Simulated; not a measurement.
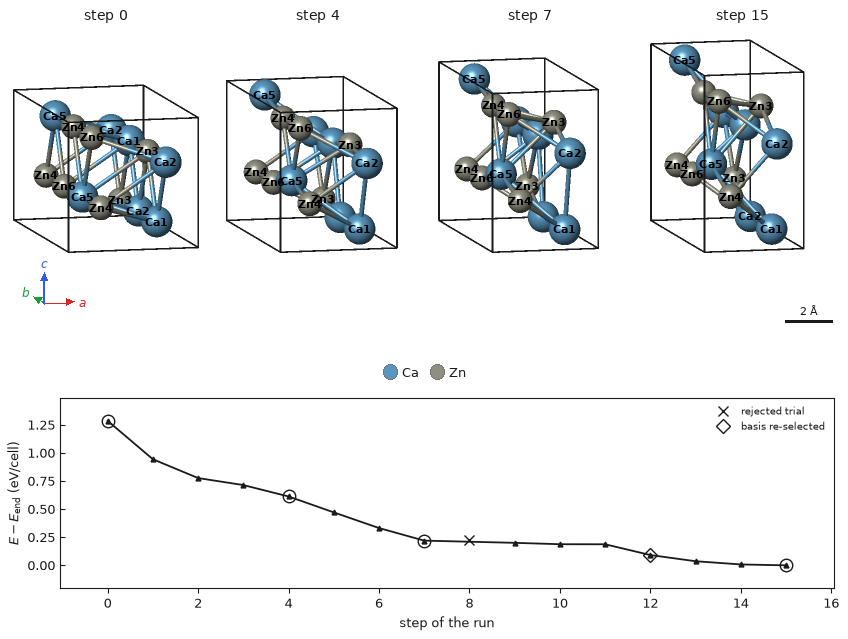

Frames of a relaxation of crystalline CaZn (set up in Amm2), marked on the history of the run. A ball-and-stick model of the conventional cell (2 times the calculation's cell), seen slightly off an axis. Lengths and directions refer to the drawn axes.

Case: 3 of 6 Zn sites taken by Ca, cell and atoms relaxed.

Level of theory: DFT PBE, scalar-relativistic, plane waves, PAW. (plane-wave cutoff 420 eV; k-point mesh 6 × 6 × 6; occupations gaussian; smearing width 0.1 eV; no spin polarisation; cell and atoms relaxed; force threshold 0.015 eV/Å; at most 60 steps)

> What happens along the run?

The run was cut off at its time limit before the relaxation converged, so the last structure is only a point on the way. The energy falls by 1.286 eV per cell of the calculation in 13 accepted moves (15 points after the start). Largest force component: 0.76 eV/Å at the start, 0.034 eV/Å at the end. Pressure: −1.20 GPa at the start and 0.08 GPa at the end. The line search rejected the trial step at point 8 of the run, counted from 0. At 1 point the geometry stayed and the basis and grid were re-selected for the new cell (energy shift of 95.8 meV per cell of the calculation at most each time). The largest move relative to the cell is that of Ca5, 0.77 Å along +c. Largest moves by element: Ca 0.77 Å, Zn 0.67 Å. Cell: a 5.770 → 4.403 Å (−23.7 %), b 9.798 → 9.552 Å (−2.5 %), c 5.657 → 7.698 Å (+36.1 %). Volume +1.2 %. Among the contacts that change: Ca1–Zn3 3.266 → 5.441 Å, Ca5–Zn6 3.266 → 4.957 Å, Zn3–Zn4 3.447 → 2.634 Å, Ca1–Ca2 3.266 → 3.962 Å. Bond angles that change, for instance: Ca1–Zn3–Ca2 180.0° → 133.0°, Ca5–Zn3–Ca5 113.7° → 83.6°, Ca1–Zn3–Ca1 120.0° → 149.8°. The space group stays Amm2 (No. 38). Energy changes below include the shifts from bases selected anew. From step 0 to 4: Ca5 moves most (0.59 Å), volume −5.5 %, energy −0.673 eV per cell of the calculation. From step 4 to 7: Zn3 moves most (0.44 Å), volume +2.6 %, energy −0.393 eV per cell of the calculation. From step 7 to 15: Zn3 moves most (0.15 Å), volume +4.3 %, energy −0.220 eV per cell of the calculation.

The PBE cell relaxation behind this (6 atoms in its input) was stopped at its time limit after 13 min of wall time on one thread of AMD EPYC 7R43 (Zen 3), with a peak memory of 0.63 GiB. Launch command: `dft run input.yaml --threads 1 --pin off --max-ram 2560MiB --backend cpu --events-out ev --progress --plain --runs-dir out`. The host was shared, and the program was a development build.
